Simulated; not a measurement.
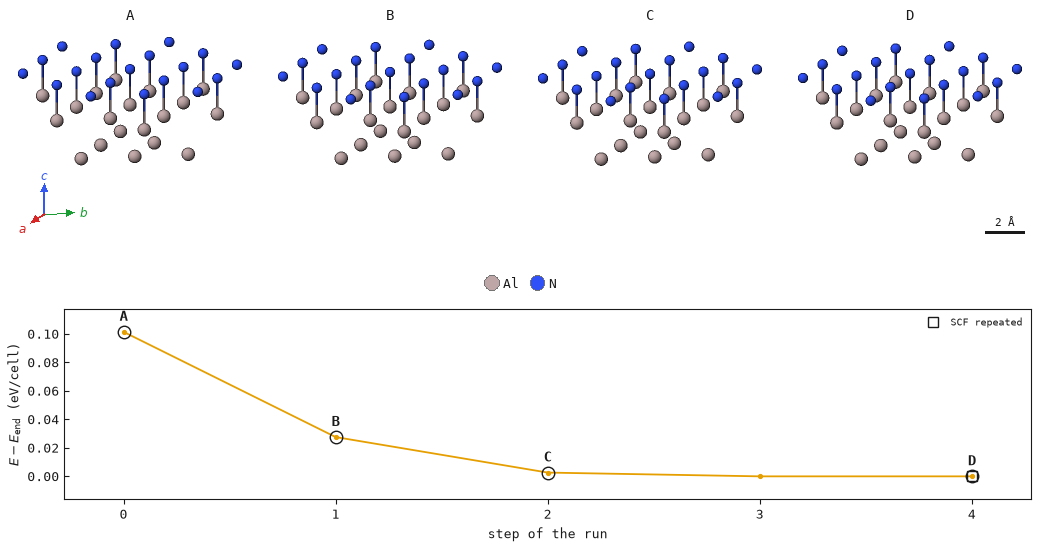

Frames of a constrained relaxation of a slab of composition Al$_{9}$N (cut from the P6_3/mmc phase), marked on the history of the run. The picture is a ball-and-stick view of the atoms within 5.8 Å of the atom that moves most (axes of the 3 × 2 repeat of the cell, outlined in the plane, without the vacuum), seen slightly off an axis.

Case: N put at a top Al site. The slab is the (0 0 1) face of Al with N on it. 4 atoms are held fixed.

These are results of DFT PBEsol, scalar-relativistic, plane waves, PAW, not measurements. (plane-wave cutoff 420 eV; k-point mesh 12 × 12 × 1; occupations gaussian; smearing width 0.1 eV; no spin polarisation; dipole correction; atoms relaxed in a fixed cell; force threshold 0.03 eV/Å; at most 70 steps)

Describe the path.

Answer. The N atom moves most: 0.24 Å along the normal (−c). By element the largest moves are N 0.24 Å, Al 0.12 Å. The lattice vectors keep their values. Some distances before and after: Al–N 1.940 → 1.828 Å. The energy falls by 0.101 eV per cell of the calculation in 3 accepted moves (4 points after the start). The largest force component left free by the constraints goes from 1.4 to 0.007 eV/Å. 1 step only repeated the SCF at the same geometry. From step 0 to 1: the N atom moves most (0.16 Å), energy −73.9 meV per cell of the calculation. From step 1 to 2: the N atom moves most (0.10 Å), energy −24.9 meV per cell of the calculation. From step 2 to 4: the N atom moves most (0.02 Å), energy −2.6 meV per cell of the calculation.

```
step  E − E(0), meV/atom  largest force component, eV/Å                         note
   0                0.00                         1.4063                             
   1               -7.39                         0.9284                             
   2               -9.88                         0.3045                             
   3              -10.15                         0.0068                             
   4              -10.15                         0.0070  same geometry, SCF repeated
```

Limits of the set-up: the periodic images lie only 2.8 Å apart, so the values are limited by the cell's size.

Time and hardware: the PBEsol relaxation behind this (10 atoms in its input) took 36 s of wall time on one thread of Intel Xeon 6975P-C (Granite Rapids), with a peak memory of 0.53 GiB. Launch command: `dft run input.yaml --threads 1 --pin off --max-ram 2560MiB --backend cpu --events-out ev --progress --plain --runs-dir out`. The host was shared, so the time is rough. The program was a development build.
